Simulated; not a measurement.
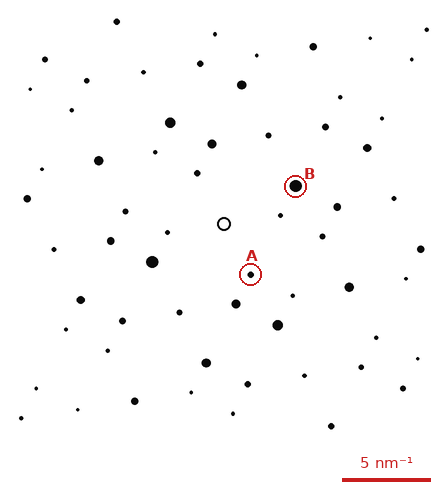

The pattern is a kinematic simulation for 200 kV electrons (no multiple scattering; isotropic B = 0.5 Å²). Two individuals of a reflection twin are superposed (a geometric construction: whether this twin forms is not tested; the second individual is smaller and so fainter). Crystal: MnRh, space group Pm-3m (No. 221), a = 3.051 Å, zone axis [110]. Structure: the input geometry of an electronic-structure calculation (not necessarily at equilibrium).

In the first individual spot A is 0 0 -1 and spot B is -1 1 0.

Question: Find the twin plane.

Answer: (1-1-1). The spot positions of the combined pattern are mirror-symmetric about the row through 1 -1 -1 (d = 1.761 Å), which both individuals share, while a single individual has only symmetry 2mm without that mirror line. Friedel's law adds the mirror line at right angles, so a twin on (1-12) would give the same picture; the more widely spaced plane was used.

Question: Which other reflections coincide?

Answer: Off the common row, 1 -1 2, 0 0 3, 2 -2 1 and their kin fall on spots of the second individual; about 31 % of the first individual's visible spots are shared.

Time and hardware: the run behind this (2 atoms in its input) took 2.9 s of wall time on 2 threads of Intel Xeon Platinum 8488C (Sapphire Rapids), with a peak memory of 0.37 GiB. The host was shared, so the time is rough. The program was a development build.
